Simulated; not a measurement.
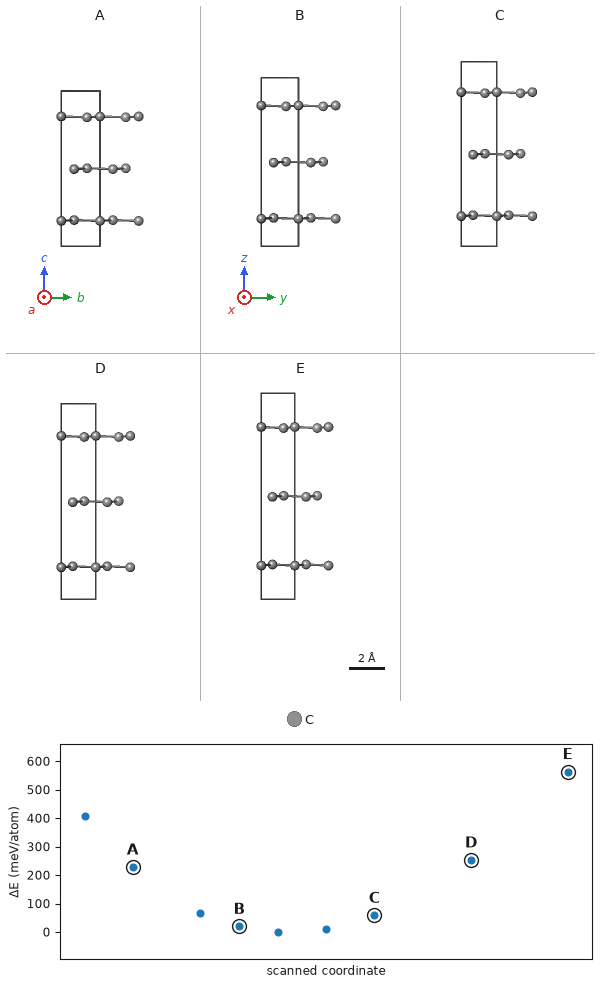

Frames of a one-coordinate scan of solid C (R-3m). x, y and z are the Cartesian axes of the input. Style: ball-and-stick. Shown: the conventional cell (3 times the calculation's cell), repeated 2 × 2 × 1 with one cell outlined, along the a axis. Lengths and directions refer to the drawn axes.

These are results of an electronic-structure code, DFT LDA, scalar-relativistic, plane waves, PAW, not measurements. (plane-wave cutoff 420 eV; k-point mesh 12 × 12 × 12; occupations gaussian; smearing width 0.05 eV; no spin polarisation). Energies (free energies at the smearing named) are counted from the cell as listed in its source, which wasn't relaxed.

> What is being scanned?

The ratio of the cell's length along z to its lengths across, counted as 1 for the reference, is changed at fixed volume (a c/a path), with the atoms kept at their fractional coordinates. In the frames the relative ratio is 0.85 (A), 0.96 (B), 1.10 (C), 1.20 (D), 1.30 (E). The lowest computed point lies at the relative ratio 1.00 (0 meV/atom). The end points stand at 409 meV/atom (0.80) and 564 meV/atom (1.30). The unrelaxed reference is under a pressure of −4.1 GPa. The distortion keeps the space group R-3m. At the relative ratio 1.30 the cell of the drawing goes a 2.456 → 2.250 Å, b 2.456 → 2.250 Å, c 10.041 → 11.960 Å.

Limits of the set-up: without a dispersion correction the spacing of layers or molecules that only dispersion holds together is unreliable.

Timing: 9 of the runs behind this (LDA single point; inputs of 2 atoms) took 1.8 to 3.2 s of wall time each (median 2 s), on one thread of Intel Xeon at 2.7 GHz. Launch command: `dft run input.yaml --threads 1 --pin off --max-ram 2560MiB --backend cpu --events-out ev --progress --plain --runs-dir out`. The hosts were shared with other jobs. The program was a development build.
